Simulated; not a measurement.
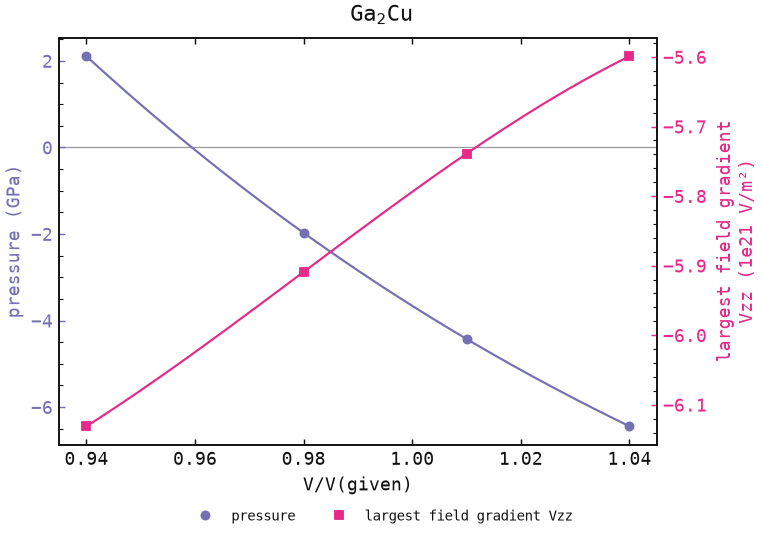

Caption: Pressure and largest field gradient Vzz against V/V(given) for Ga₂Cu, space group P4/mmm (No. 123).

V(given) is 15.59 Å³/atom.

The pressure falls from 2.108 GPa at V/V(given) 0.94 to −6.444 GPa at 1.04, and changes sign near 0.96. The largest field gradient Vzz rises from −6.131 1e21 V/m² at V/V(given) 0.94 to −5.599 1e21 V/m² at 1.04.

How it was computed, with an electronic-structure code: periodic Kohn-Sham DFT of a crystal at fixed atoms, scaled to the stated factor times the given cell; pressure positive in compression. Level: PBEsol.

| setting | value |
| --- | --- |
| method | frozen-core PAW |
| relativity | scalar |
| k mesh | 14×14×7 |
| occupations | Fermi–Dirac |
| smearing width | 0.08 eV |
| wave cutoff | 420 eV |
| PAW set | soft_2 |

The given structure:
```
Ga Cu
1.0
     2.83000    0.00000    0.00000
     0.00000    2.83000    0.00000
     0.00000    0.00000    5.83900
Ga Cu
2 1
Direct
  0.50000 0.50000 0.29500
  0.50000 0.50000 0.70500
  0.00000 0.00000 0.00000
```

Caveats: PAW files made with PBE; no gap: field gradients move with the k mesh; shape and atomic fractions are frozen while scaling, which makes layered, chain and framework solids too stiff.

One of the inputs:
```
crystal:
  lattice:
    - [2.8394020624, 0.0, 0.0]
    - [0.0, 2.8394020624, 0.0]
    - [0.0, 0.0, 5.8583988136]
  atoms:
    - { symbol: Ga, position: [0.5, 0.5, 0.295] }
    - { symbol: Ga, position: [0.5, 0.5, 0.705] }
    - { symbol: Cu, position: [0.0, 0.0, 0.0] }
kpoints:
  mp_grid: { grid: [14, 14, 7] }
scf:
  occupations: { method: fermi_dirac, width: 0.08 }
hamiltonian:
  xc: pbesol
  pseudopotentials: { kind: paw }
output:
  forces: true
  stress: true
  eigenvalues: true
  efg: { contact_densities: true }
```

Run as:
```bash
dft run input.yaml --threads 1 --pin off --max-ram 4096MiB --backend cpu --events-out ev --progress --plain --runs-dir out
```

Run times: 4 timed runs behind this (inputs of 3 atoms) took 11 to 14 s of wall time each, on one thread of Arm Neoverse V1. The hosts were shared, and the program was a development build.
